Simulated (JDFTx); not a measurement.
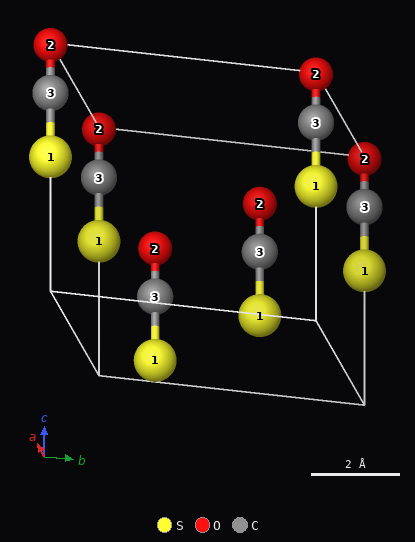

*The input geometry (ball-and-stick view of the cell 3 times as large as that of the calculation, set on its symmetry axes, seen at an oblique angle; atoms are numbered from 1 in the order of the input). An atom can appear more than once, as a periodic image.*

Near neighbours in the periodic cell (some may lie outside the picture): S has 1 C at 1.54 Å; O has 1 C at 1.16 Å; C has 1 O at 1.16 Å and 1 S at 1.54 Å.

Single-point calculation at one volume of an equation of state, with input and output: CSO

The run: single-point calculation at one volume of an equation of state of CSO (3 atoms in the cell). Method and program: Kohn-Sham DFT of a periodic cell, PBEsol, PseudoDojo-SR-PBEsol-0.4.1-standard, no spin polarisation (JDFTx 1.7.0 (patched build)).

The structure derives from a Materials Project entry. It belongs to a series of runs on one base structure; here: volume scaled by 0.96.

**Input file**
```
lattice \
    6.1406087340    -6.1406087340     0.0000000000 \
    3.5452821054     3.5452821054    -7.0905642110 \
    3.7722171807     3.7722171807     3.7722171807
coords-type Lattice
ion S      0.5410040000     0.5410040000     0.5410040000 1
ion O      0.9914930000     0.9914930000     0.9914930000 1
ion C      0.7977030000     0.7977030000     0.7977030000 1

ion-species pseudo/S.upf
ion-species pseudo/O.upf
ion-species pseudo/C.upf
elec-cutoff 42 336
elec-ex-corr gga-PBEsol
kpoint-folding 7 7 7
elec-smearing Fermi 0.0018374661
elec-n-bands 14
electronic-SCF nIterations 100 energyDiffThreshold 1e-09
electronic-minimize nIterations 30 energyDiffThreshold 1e-7
forces-output-coords Cartesian

dump-name run.$VAR
dump End Ecomponents EigStats BandEigs Kpoints Forces Stress
```

Hardware: 1 thread of Arm Neoverse V2, 24 GiB of memory available, shared host.

Run as:
```bash
jdftx -c 1 -i CSO.in -o CSO.out
```

**Log**
```
*************** JDFTx 1.7.0 (patched build) ***************

Input parsed successfully to the following command list (including defaults):
[... the input with its defaults ...]

---------- Setting up symmetries ----------

Found 12 point-group symmetries of the bravais lattice
Found 6 space-group symmetries with basis
Applied RMS atom displacement 0 bohrs to make symmetries exact.

---------- Initializing the Grid ----------
R =
[      6.14061     -6.14061            0  ]
[      3.54528      3.54528     -7.09056  ]
[      3.77222      3.77222      3.77222  ]
unit cell volume = 492.731
G =
[   0.511609   0.295378   0.555216  ]
[  -0.511609   0.295378   0.555216  ]
[ 8.35924e-18  -0.590756   0.555216  ]
Minimum fftbox size, Smin = [  68  68  68  ]
Chosen fftbox size, S = [  70  70  70  ]

---------- Initializing tighter grid for wavefunction operations ----------
R =
[      6.14061     -6.14061            0  ]
[      3.54528      3.54528     -7.09056  ]
[      3.77222      3.77222      3.77222  ]
unit cell volume = 492.731
G =
[   0.511609   0.295378   0.555216  ]
[  -0.511609   0.295378   0.555216  ]
[ 8.35924e-18  -0.590756   0.555216  ]
Minimum fftbox size, Smin = [  48  48  48  ]
Chosen fftbox size, S = [  48  48  48  ]

---------- Exchange Correlation functional ----------
Initalized PBEsol GGA exchange.
Initalized PBEsol GGA correlation.

---------- Setting up pseudopotentials ----------
Width of ionic core gaussian charges (only for fluid interactions / plotting) set to 0

Reading pseudopotential file 'pseudo/S.upf':
  'S' pseudopotential, 'PBESOL' functional
  Generated using ONCVPSP code by D. R. Hamann
  6 valence electrons, 2 orbitals, 6 projectors, 1001 radial grid points, with lMax = 2
    3S    l: 0   occupation:  2.0   eigenvalue: -0.631879
    3P    l: 1   occupation:  4.0   eigenvalue: -0.256451
  Core radius for overlap checks: 1.58 bohrs.

Reading pseudopotential file 'pseudo/O.upf':
  'O' pseudopotential, 'PBESOL' functional
  Generated using ONCVPSP code by D. R. Hamann
  6 valence electrons, 2 orbitals, 5 projectors, 936 radial grid points, with lMax = 2
    2S    l: 0   occupation:  2.0   eigenvalue: -0.874950
    2P    l: 1   occupation:  4.0   eigenvalue: -0.329796
  Core radius for overlap checks: 1.39 bohrs.

Reading pseudopotential file 'pseudo/C.upf':
  'C' pseudopotential, 'PBESOL' functional
  Generated using ONCVPSP code by D. R. Hamann
  4 valence electrons, 2 orbitals, 4 projectors, 1001 radial grid points, with lMax = 1
    2S    l: 0   occupation:  2.0   eigenvalue: -0.501565
    2P    l: 1   occupation:  2.0   eigenvalue: -0.192331
  Core radius for overlap checks: 1.21 bohrs.

Initialized 3 species with 3 total atoms.

Folded 1 k-points by 7x7x7 to 343 k-points.

---------- Setting up k-points, bands, fillings ----------
Adding inversion symmetry to k-mesh for non-inversion-symmetric unit cell.
Reduced to 44 k-points under symmetry.
Computing the number of bands and number of electrons
Calculating initial fillings.
nElectrons:  16.000000   nBands: 14   nStates: 44

----- Setting up reduced wavefunction bases (one per k-point) -----
average nbasis = 6405.478 , ideal nbasis = 6405.870

---------- Setting up ewald sum ----------
Optimum gaussian width for ewald sums = 2.620871 bohr.
Real space sum over 1331 unit cells with max indices [  5  5  5  ]
Reciprocal space sum over 2197 terms with max indices [  6  6  6  ]

---------- Allocating electronic variables ----------
Initializing wave functions:  linear combination of atomic orbitals
Note: number of bands (14) exceeds available atomic orbitals (12)
S pseudo-atom occupations:   s ( 2 )  p ( 4 )
O pseudo-atom occupations:   s ( 2 )  p ( 4 )
C pseudo-atom occupations:   s ( 2 )  p ( 2 )
	FillingsUpdate:  mu: -0.024809603  nElectrons: 16.000000
LCAOMinimize: Iter:   0  F: -31.5657740335897756  |grad|_K:  6.265e-03  alpha:  1.000e+00
	FillingsUpdate:  mu: -0.033766261  nElectrons: 16.000000
LCAOMinimize: Iter:   1  F: -31.6123865823865486  |grad|_K:  3.059e-03  alpha:  1.746e-01  linmin: -5.284e-01  cgtest:  9.014e-01
LCAOMinimize: Encountered beta<0, resetting CG.
[... 11 lines of inner loops ...]
LCAOMinimize: Iter:   7  F: -31.6261488482487536  |grad|_K:  4.867e-06  alpha:  3.220e-01  linmin:  1.634e-05  cgtest:  7.703e-03
	FillingsUpdate:  mu: -0.041348214  nElectrons: 16.000000
LCAOMinimize: Iter:   8  F: -31.6261488968350655  |grad|_K:  2.248e-06  alpha:  4.756e-01  linmin: -4.325e-05  cgtest: -2.235e-03
LCAOMinimize: Converged (|Delta F|<1.000000e-06 for 2 iters).

-------- Electronic minimization -----------
Will mix electronic density at each iteration.
	FillingsUpdate:  mu: -0.041348214  nElectrons: 16.000000
	FillingsUpdate:  mu: -0.057521607  nElectrons: 16.000000
SCF: Cycle:  0   F: -31.803206133968352   dF: -1.771e-01   |Residual|: 3.056e-01   |deigs|: 1.465e-01
	FillingsUpdate:  mu: -0.030702064  nElectrons: 16.000000
SCF: Cycle:  1   F: -31.914141136119717   dF: -1.109e-01   |Residual|: 1.340e-01   |deigs|: 4.612e-02
	FillingsUpdate:  mu: -0.009522167  nElectrons: 16.000000
SCF: Cycle:  2   F: -31.926307390926873   dF: -1.217e-02   |Residual|: 3.594e-02   |deigs|: 1.690e-02
	FillingsUpdate:  mu: -0.002667209  nElectrons: 16.000000
SCF: Cycle:  3   F: -31.927196574343618   dF: -8.892e-04   |Residual|: 1.204e-02   |deigs|: 6.697e-03
	FillingsUpdate:  mu: -0.002357270  nElectrons: 16.000000
SCF: Cycle:  4   F: -31.927255732310080   dF: -5.916e-05   |Residual|: 4.891e-03   |deigs|: 9.713e-04
	FillingsUpdate:  mu: -0.001681752  nElectrons: 16.000000
SCF: Cycle:  5   F: -31.927274055002101   dF: -1.832e-05   |Residual|: 1.513e-03   |deigs|: 1.026e-03
	FillingsUpdate:  mu: -0.001092415  nElectrons: 16.000000
SCF: Cycle:  6   F: -31.927278801233872   dF: -4.746e-06   |Residual|: 7.975e-04   |deigs|: 6.362e-04
	FillingsUpdate:  mu: -0.001090283  nElectrons: 16.000000
SCF: Cycle:  7   F: -31.927279872367741   dF: -1.071e-06   |Residual|: 1.662e-04   |deigs|: 1.696e-04
	FillingsUpdate:  mu: -0.001049940  nElectrons: 16.000000
SCF: Cycle:  8   F: -31.927280150940010   dF: -2.786e-07   |Residual|: 7.298e-05   |deigs|: 8.799e-05
	FillingsUpdate:  mu: -0.001053372  nElectrons: 16.000000
SCF: Cycle:  9   F: -31.927280267656947   dF: -1.167e-07   |Residual|: 6.123e-05   |deigs|: 1.569e-04
	FillingsUpdate:  mu: -0.001052564  nElectrons: 16.000000
SCF: Cycle: 10   F: -31.927280319090453   dF: -5.143e-08   |Residual|: 2.569e-05   |deigs|: 5.946e-05
	FillingsUpdate:  mu: -0.001055820  nElectrons: 16.000000
SCF: Cycle: 11   F: -31.927280339778701   dF: -2.069e-08   |Residual|: 7.916e-06   |deigs|: 2.845e-05
	FillingsUpdate:  mu: -0.001055981  nElectrons: 16.000000
SCF: Cycle: 12   F: -31.927280349304553   dF: -9.526e-09   |Residual|: 1.031e-05   |deigs|: 2.105e-05
	FillingsUpdate:  mu: -0.001055956  nElectrons: 16.000000
SCF: Cycle: 13   F: -31.927280352784003   dF: -3.479e-09   |Residual|: 8.611e-06   |deigs|: 1.377e-05
	FillingsUpdate:  mu: -0.001056217  nElectrons: 16.000000
SCF: Cycle: 14   F: -31.927280354797546   dF: -2.014e-09   |Residual|: 3.705e-06   |deigs|: 2.745e-05
	FillingsUpdate:  mu: -0.001056599  nElectrons: 16.000000
SCF: Cycle: 15   F: -31.927280355369536   dF: -5.720e-10   |Residual|: 3.692e-06   |deigs|: 7.124e-06
	FillingsUpdate:  mu: -0.001056683  nElectrons: 16.000000
SCF: Cycle: 16   F: -31.927280355724267   dF: -3.547e-10   |Residual|: 1.701e-06   |deigs|: 3.721e-06
SCF: Converged (|Delta E|<1.000000e-09 for 2 iters).

Setting wave functions to eigenvectors of Hamiltonian

# Stress tensor in Cartesian coordinates [Eh/a0^3]:
[  8.23836e-07            0            0  ]
[            0  8.23836e-07            0  ]
[            0            0   -0.0002058  ]

# Ionic positions in lattice coordinates:
ion S   0.541004000000000   0.541004000000000   0.541004000000000 1
ion O   0.991493000000000   0.991493000000000   0.991493000000000 1
ion C   0.797703000000000   0.797703000000000   0.797703000000000 1

# Forces in Cartesian coordinates:
force S   0.000000000000000   0.000000000000000  -0.025139497651605 1
force O   0.000000000000000   0.000000000000000   0.013577733237410 1
force C  -0.000000000000000  -0.000000000000000   0.011571229191684 1

# Energy components:
   Eewald =      -16.2052338111204115
       EH =       12.9133381175650701
     Eloc =      -38.4881805516969919
      Enl =       -1.2550426018224081
      Exc =       -9.2543238241659704
 Exc_core =        1.5483982769961060
       KE =       18.8137640385203433
-------------------------------------
     Etot =      -31.9272803557242675
       TS =        0.0000000000000013
-------------------------------------
        F =      -31.9272803557242675

IonicMinimize: Iter:   0  F: -31.927280355724267  |grad|_K:  1.028e-02
IonicMinimize: None of the convergence criteria satisfied after 0 iterations.

#--- Lowdin population analysis ---
# oxidation-state S +0.156
# oxidation-state O -0.210
# oxidation-state C +0.271

Dumping 'run.eigStats' ...
	eMin: -0.837054 at state 0 ( [ +0.000000 +0.000000 +0.000000 ] spin 0 )
	HOMO: -0.056596 at state 3 ( [ +0.000000 +0.000000 +0.428571 ] spin 0 )
	mu  : -0.001057
	LUMO: +0.127031 at state 9 ( [ +0.000000 +0.142857 -0.142857 ] spin 0 )
	eMax: +0.392023 at state 42 ( [ +0.428571 +0.428571 +0.428571 ] spin 0 )
	HOMO-LUMO gap: +0.183627
	Optical gap  : +0.188877 at state 9 ( [ +0.000000 +0.142857 -0.142857 ] spin 0 )
Done!
```

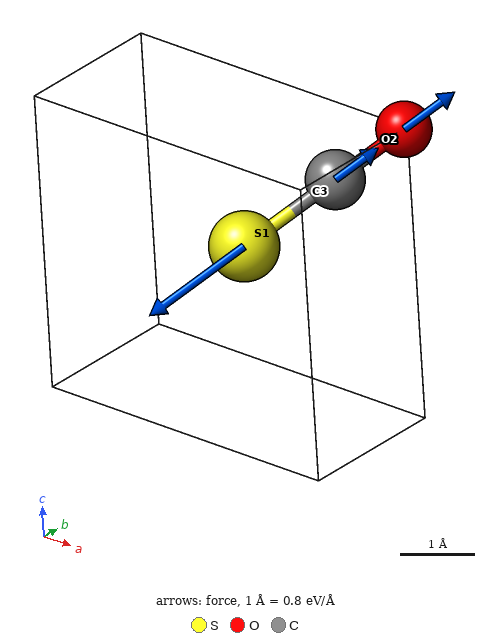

*Forces on the atoms as blue arrows (ball-and-stick view of the cell of the calculation, seen slightly off an axis; atoms are numbered from 1 in the order of the input).*

The largest act on S1 (1.29 eV/Å); O2 (0.70 eV/Å); C3 (0.60 eV/Å). The geometry is not a stationary point of this energy.

**Summary**

```json
{"quantity": "outcome", "value": "converged"}
{"quantity": "space group (tolerance 0.01 Å)", "value": "R3m (160)"}
{"quantity": "electrons treated", "value": "16"}
{"quantity": "free energy", "value": "−868.7856 eV"}
{"quantity": "gap on the k-point mesh", "value": "5.00 eV"}
{"quantity": "pressure", "value": "2.00 GPa"}
{"quantity": "largest force (length of the vector)", "value": "1.293 eV/Å"}
{"quantity": "wall time", "value": "3.4 min"}
{"quantity": "peak memory", "value": "0.29 GiB"}
```
